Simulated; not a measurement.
Cell and atoms:

```xyz
8
Lattice="4.8901 0.0000 0.0000 0.0000 4.8901 0.0000 0.0000 0.0000 11.7527" Properties=species:S:1:pos:R:3 pbc="T T T"
Hg    0.0000    0.0000    1.3063
Hg    2.4450    2.4450    4.5700
I     0.0000    0.0000    4.0746
I     2.4450    2.4450    1.8018
Hg    2.4450    2.4450    7.1827
Hg    0.0000    0.0000   10.4464
I     2.4450    2.4450    9.9510
I     0.0000    0.0000    7.6781
```

Summarise the structure in words.

Answer. Its composition is HgI. It belongs to space group I4/mmm (No. 139) and has a body-centred tetragonal lattice. Cell content 4 Hg, 4 I; Z = 4. With all contacts inside bonding distance counted, the coordination numbers are Hg 2 and I 1.

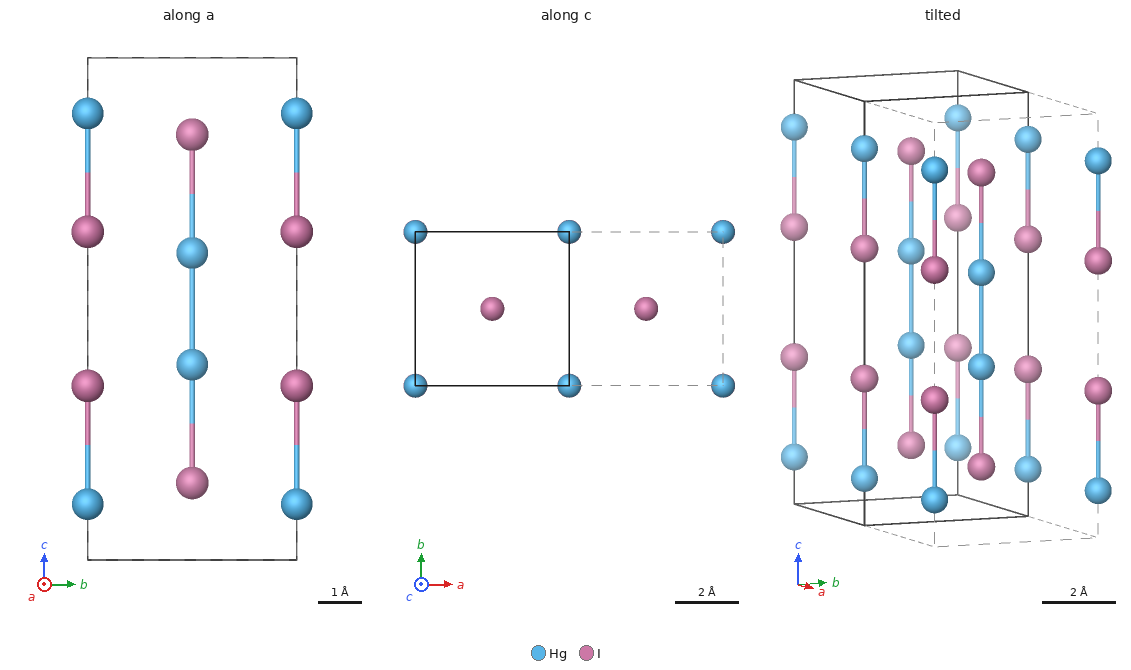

Crystal structure, ball-and-stick style, seen along the a axis, along the c axis and slightly off an axis. Solid lines give the conventional unit cell, repeated here 2×1×1 times.

The structure was taken from a structure as deposited in the Crystallography Open Database. Earlier steps of the study may have refined or changed the cell and positions. It went into a calculation with the program.

Time and hardware: the PBE single point behind this (4 atoms in its input) needed 5.7 s of wall time on 4 threads of Arm Neoverse V1, with a peak memory of 0.63 GiB. The command was `dft run input.yaml --threads 4 --pin off --max-ram 4608MiB --backend cpu --events-out ev --progress --plain --runs-dir out`. The host was shared, and the program was a development build.
